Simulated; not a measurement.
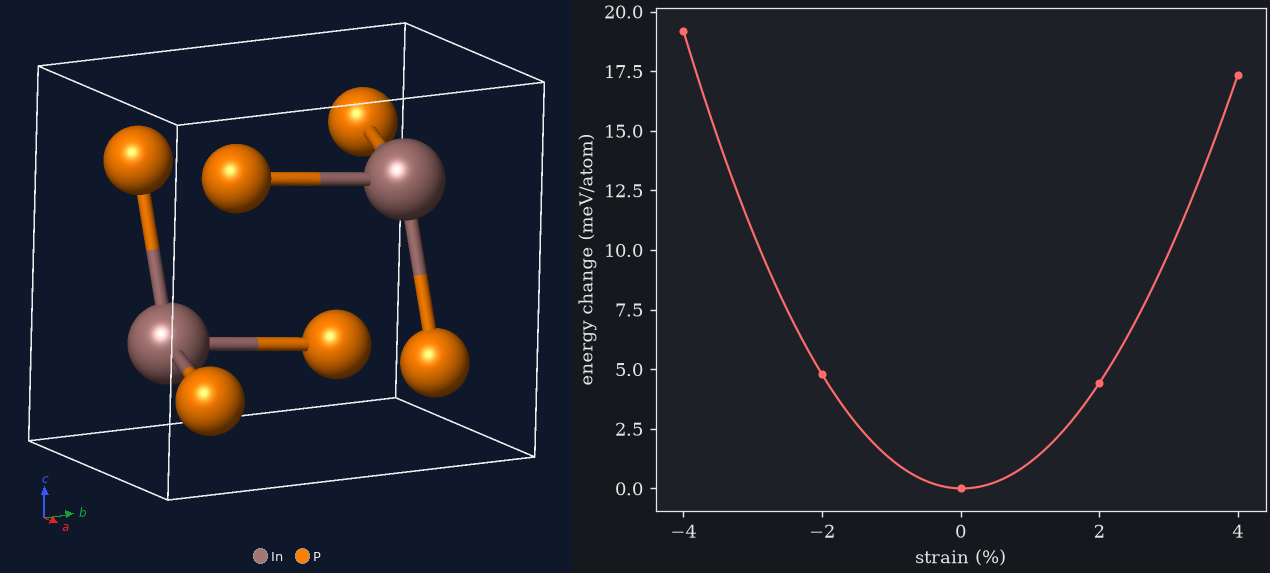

Plotted: energy change against strain for InP₃, space group R-3m (No. 166). The cell is drawn beside the plot.

Cell as given: a = 5.512 Å, b = 5.512 Å, c = 5.512 Å, α = 86.06°, β = 86.06°, γ = 86.06°; 8 atoms.

Calculation: energy, stress and cell of a relaxed crystal along a series of strains, atoms and what the cell freedom names relaxed within the symmetry; plane waves with PAW datasets, Γ-centred k mesh; energies extrapolated to zero smearing. Level: PBE, no spin polarisation.

- wave cutoff: 420 eV
- k mesh: 6×6×6
- occupations: Gaussian
- smearing width: 0.1 eV
- strain kind: biaxial in the ab plane
- cell freedom: length and tilt of c free

### Is the starting structure at a minimum along this coordinate?

Yes: the energy rises on both sides of the starting structure, which is therefore a minimum along this path.

### Is there a gap?

No, the levels on the k mesh show a metal at every point.

Wall time of the runs with 8 atoms in the input: PBE single point, 14 s; PBE cell relaxation (4 runs), 2.6 to 3 min each. They ran on 2 threads of Intel Xeon at 2.5 GHz (Skylake/Cascade Lake). This isn't a like-for-like benchmark. The hosts were shared, so the times are rough. The program was a development build.
